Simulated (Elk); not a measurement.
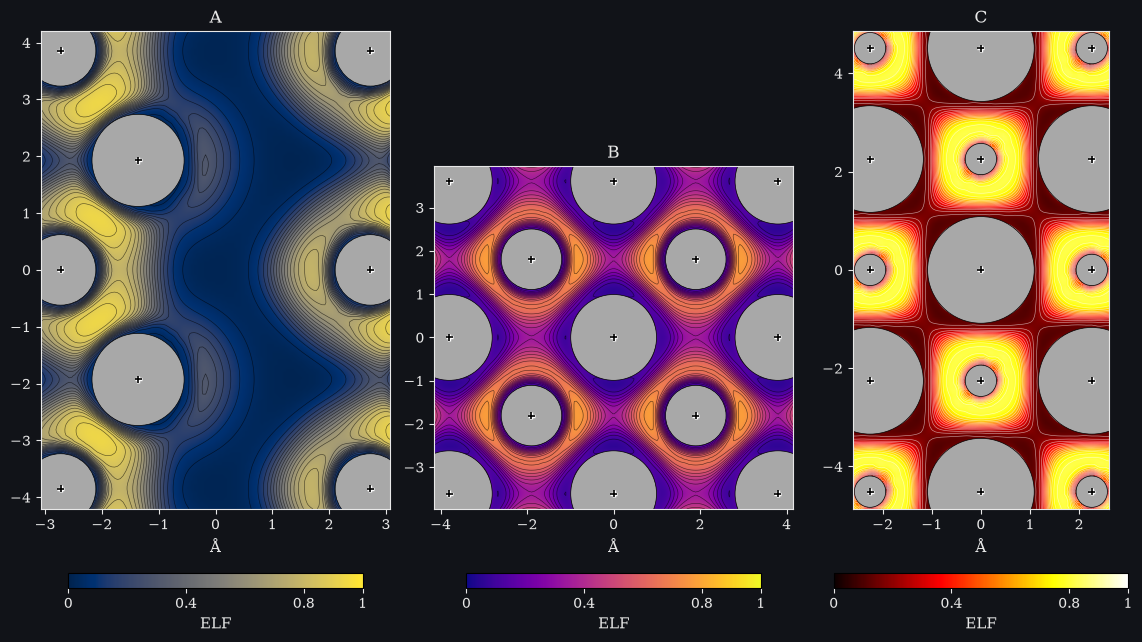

The ELF of 3 systems, each on a plane through atoms (crosses mark nuclei in the plane; grey discs cover the cores).

All numbers below come from Kohn-Sham DFT of a periodic cell, PBEsol, APW+lo converged (Elk).

System 1: TiSi, the (001) plane of the conventional cell. Space group Amm2; a cell that goes back to a database of computed crystals (as listed there, or changed since), not necessarily the ambient phase.

```
Ti Si
1.0
     3.79895    0.00000    0.00000
     0.00000    3.61339    0.00000
     0.00000    0.00000    4.27896
Ti Si
2 2
Direct
  0.00000 0.00000 0.04484
  0.00000 0.50000 0.54484
  0.50000 0.50000 0.05666
  0.50000 0.00000 0.55666
```

System 2: HfN, the (010) plane of the conventional cell. Space group Fm-3m.

```xyz
8
Lattice="4.5120 0.0000 0.0000 0.0000 4.5120 0.0000 0.0000 0.0000 4.5120" Properties=species:S:1:pos:R:3 pbc="T T T"
Hf    0.0000    0.0000    0.0000
Hf    2.2560    2.2560    0.0000
Hf    2.2560    0.0000    2.2560
Hf    0.0000    2.2560    2.2560
N     2.2560    0.0000    0.0000
N     0.0000    2.2560    0.0000
N     0.0000    0.0000    2.2560
N     2.2560    2.2560    2.2560
```

System 3: AlP, the (110) plane of the conventional cell. Space group F-43m.

### Match each panel to its system.

Panel A is system 3, AlP: the plane holds P and Al. Al–P (2.36 Å): the ELF peaks at about 0.95 between the atoms; localised, covalent bonding. Panel B is system 1, TiSi: the plane holds Ti and Si. Ti–Si (2.62 Å): the ELF peaks at about 0.70 in the valence shell of Si, 1.0 Å from its nucleus, and is about 0.40 at the midpoint. Panel C is system 2, HfN: the plane holds Hf and N. Hf–N (2.26 Å): the ELF peaks at about 0.80 in the valence shell of N, 0.6 Å from its nucleus, and is about 0.15 at the midpoint (no localised pair shows between them).

Timing: 3 timed runs behind this (PBEsol single point; inputs of 2 atoms) needed 19 s to 8.1 min of wall time each, on 2 to 4 threads of various AMD EPYC, Arm Neoverse and Intel Xeon processors. Launch command of the longest: `OMP_NUM_THREADS=2 elk`. The hosts were shared with other jobs, which can slow a run.
